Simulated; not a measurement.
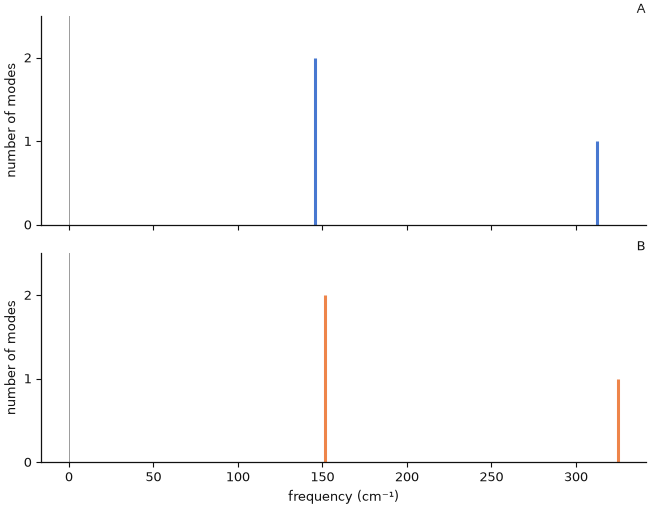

The figure compares two calculations of the zone-centre optical phonon frequencies (the three acoustic modes are left out). The first is for Al, space group P6_3/mmc (No. 194).

Cell as given: a = 2.840 Å, b = 2.840 Å, c = 4.675 Å, α = 90.00°, β = 90.00°, γ = 120.00°; 2 atoms.

Calculation: harmonic phonon frequencies at the zone centre with atoms at rest in the given cell, without the long-range term of polar modes, the three translations left out, imaginary frequencies are negative; plane waves with PAW datasets, Γ-centred k mesh. Level: PBEsol, no spin polarisation.

| setting | value |
| --- | --- |
| wave cutoff | 420 eV |
| k mesh | 18×18×10 |
| occupations | Fermi–Dirac |
| smearing width | 0.15 eV |
| pressure | 0 GPa |
| phonon method | linear response |

In the second, the cell is compressed by 2.0 % in volume, to 16.01 Å³/atom.

Q: Which of A and B is the second calculation, and what did the change do?

A: B. The highest mode rises from 312.3 to 325.0 cm⁻¹ (+4.1 %) and the lowest optical mode rises from 145.4 to 151.4 cm⁻¹ (+4.1 %). The shift of the highest mode amounts to a Grüneisen parameter of 1.97.

For both, limits of the calculation: metal sensitive to the k mesh.

Cost: two timed runs behind this (PBEsol phonon) took 12 s of wall time each, on one thread of Intel Xeon 6975P-C (Granite Rapids). Launch command: `dft run input.yaml --threads 1 --pin off --max-ram 3072MiB --backend cpu --events-out ev --progress --plain --runs-dir out`. The hosts were shared, so the times are rough. The program was a development build.
